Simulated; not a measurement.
System: YSn3.

The calculation's input:

```
crystal:
  lattice:
    - [0.0, 3.7459005552, 3.7459005552]
    - [3.7459005552, 0.0, 3.7459005552]
    - [3.7459005552, 3.7459005552, 0.0]
  atoms:
    - { symbol: "Y", position: [0.0, 0.0, 0.0] }
    - { symbol: Sn, position: [0.5, 0.5, 0.5] }
    - { symbol: Sn, position: [0.25, 0.25, 0.25] }
    - { symbol: Sn, position: [0.75, 0.75, 0.75] }
basis:
  ecutwfc: 420
kpoints:
  mp_grid: { grid: [10, 10, 10] }
hamiltonian:
  xc: pbe
scf:
  occupations: { method: gaussian, width: 0.1 }
output:
  forces: true
  stress: true
  eigenvalues: true
  populations: true
  write_density: true
  write_potential: true
  elf: true
  volumetric_format: npy
```

Run with:

```sh
dft run input.yaml --threads 1 --pin off --max-ram 1331MiB --backend cpu --events-out ev --progress --plain --runs-dir out
```

Below, planes, directions and counts refer to the conventional cell (a = 7.49 Å, b = 7.49 Å, c = 7.49 Å, α = 90.00°, β = 90.00°, γ = 90.00°).

Space group Fm-3m; a structure from a database of computed crystals, not necessarily the ambient phase; changed on purpose from its base cell (strained, and its atoms moved where the space group lets them); computed pressure about 4 GPa in this cell; computed without spin polarisation.

Computed with DFT PBE, scalar-relativistic, plane waves, PAW.

Question: Predict the valence pseudo-density and electron localisation function between the atoms.

Answer: Sn–Sn (3.24 Å): ρ at the midpoint is about 0.17 e/Å³; the ELF is about 0.35 at the midpoint.
Y–Sn (3.24 Å): ρ at the midpoint is about 0.16 e/Å³; the ELF peaks at about 0.50 in the valence shell of Sn, 1.4 Å from its nucleus, and drops to about 0.15 between the two atoms (no localised pair shows between them).

Question: Does the calculation make it a metal, or give it a gap?

Answer: It is metallic or semimetallic at this level of theory: no gap opens.

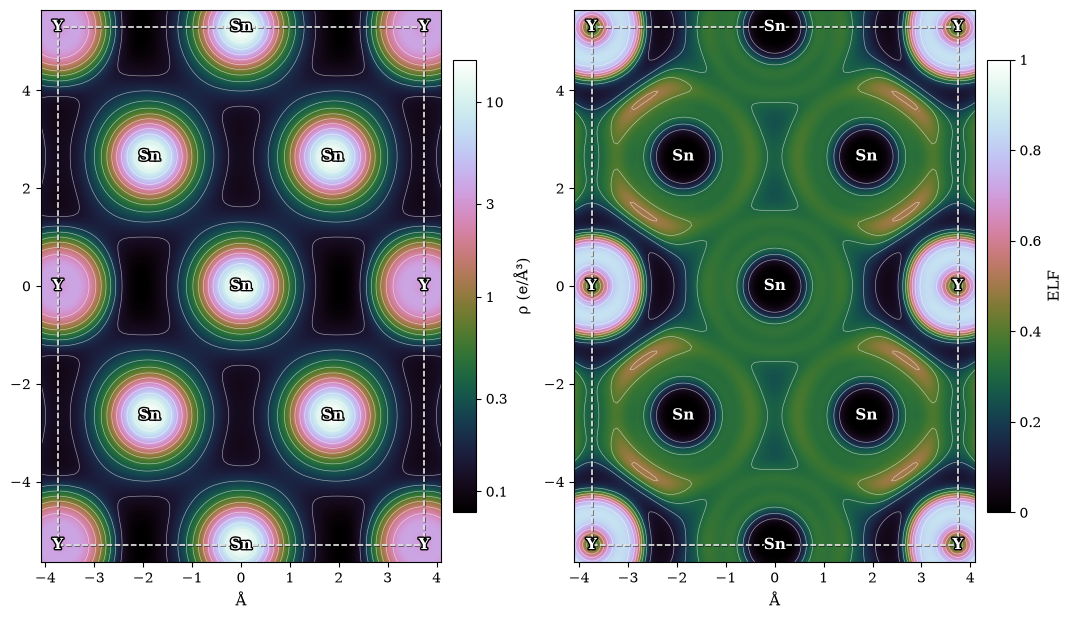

Computed valence pseudo-density and electron localisation function on the (110) plane of the conventional cell, in this order. 

The PBE single point behind this (4 atoms in its input) took 20 s of wall time on one thread (processor not recorded). The program was a development build.
